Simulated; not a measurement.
LaF₃

Input

```
crystal:
  lattice:
    - [4.148, 0.0, 0.0]
    - [-2.074, 3.5922733749, 0.0]
    - [0.0, 0.0, 7.354]
  atoms:
    - { symbol: La, position: [0.3333333333, 0.6666666667, 0.25] }
    - { symbol: La, position: [0.6666666667, 0.3333333333, 0.75] }
    - { symbol: F, position: [0.0, 0.0, 0.25] }
    - { symbol: F, position: [0.0, 0.0, 0.75] }
    - { symbol: F, position: [0.3333333333, 0.6666666667, 0.57] }
    - { symbol: F, position: [0.6666666667, 0.3333333333, 0.07] }
    - { symbol: F, position: [0.3333333333, 0.6666666667, 0.93] }
    - { symbol: F, position: [0.6666666667, 0.3333333333, 0.43] }
kpoints:
  mp_grid: { grid: [5, 5, 3] }
scf:
  occupations: { method: fermi_dirac, width: 0.02 }
hamiltonian:
  xc: pbe
  pseudopotentials: { kind: paw }
output:
  forces: true
  stress: true
  populations: true
  efg: { quadrupole_moments_barn: { La: 0.206 }, contact_densities: true }
  write_density: true
  write_potential: true
  elf: true
  volumetric_format: npy
relax:
  f_tol: 0.02
  max_steps: 60
```

Run with:

```sh
dft run input.yaml --threads 1 --pin off --max-ram 3072MiB --backend cpu --events-out ev --progress --plain --runs-dir out
```

Below, planes, directions and counts refer to the conventional cell (a = 4.15 Å, b = 4.15 Å, c = 7.35 Å, α = 90.00°, β = 90.00°, γ = 120.00°).

The fields are those of the relaxed geometry.

Space group P6₃/mmc; computed pressure about 3 GPa in this cell.

The calculation used DFT, PBE, plane-wave PAW, default files, scalar-relativistic.

In a PAW calculation such maps are meaningful between the atoms, not at the nuclei.

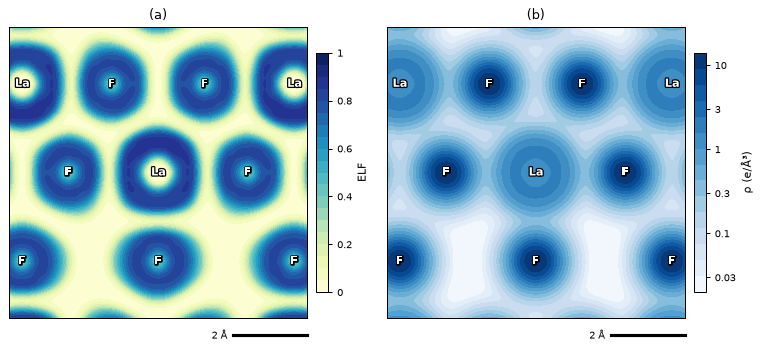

Figure 1. (a) ELF; (b) valence charge density (pseudo) on the (110) plane of the conventional cell.

Q: Read the bonding off the picture.

A: Atoms in the plane: La and F.
La–F (2.39 Å): ρ is about 0.43 e/Å³ halfway, with its minimum of 0.37 e/Å³ about 1.3 Å from La; the ELF is about 0.25 at the midpoint and 0.15 at its lowest between the atoms (a largely ionic contact).
La–F (2.70 Å): ρ is about 0.21 e/Å³ halfway, with its minimum of 0.18 e/Å³ about 1.5 Å from La; the ELF is about 0.10 at the midpoint: an ionic contact with no shared pair.
Between the atoms the lowest density in this plane is 0.01 e/Å³.
The features right at La lie inside the PAW spheres, where the map follows smoothed inner orbitals and isn't to be read closely.

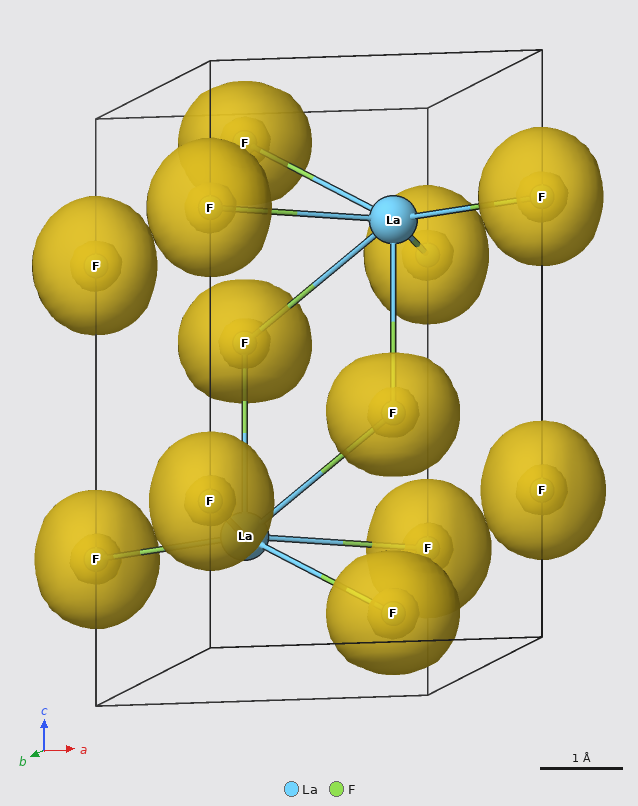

Figure 2. Isosurface of the electron localisation function at 0.7 (yellow), seen at an oblique angle. Core shells and regions of very low density are left out. Sticks mark near contacts.

Q: What do the ELF domains correspond to?

A: The surface consists of six regions wrapped around F (the valence shell of each), counted in one cell of 8 atoms. Any copies at cell faces, edges or corners count once.

Q: Metal or insulator at this level of theory?

A: It is gapped, with a Kohn–Sham gap of 6.0 eV on the k-point mesh, an upper bound to the gap of this method.

Cost: the run behind this (8 atoms in its input) needed 14 s (wall time) on one thread of Arm Neoverse V1. The host was shared with other jobs. The program was a development build.
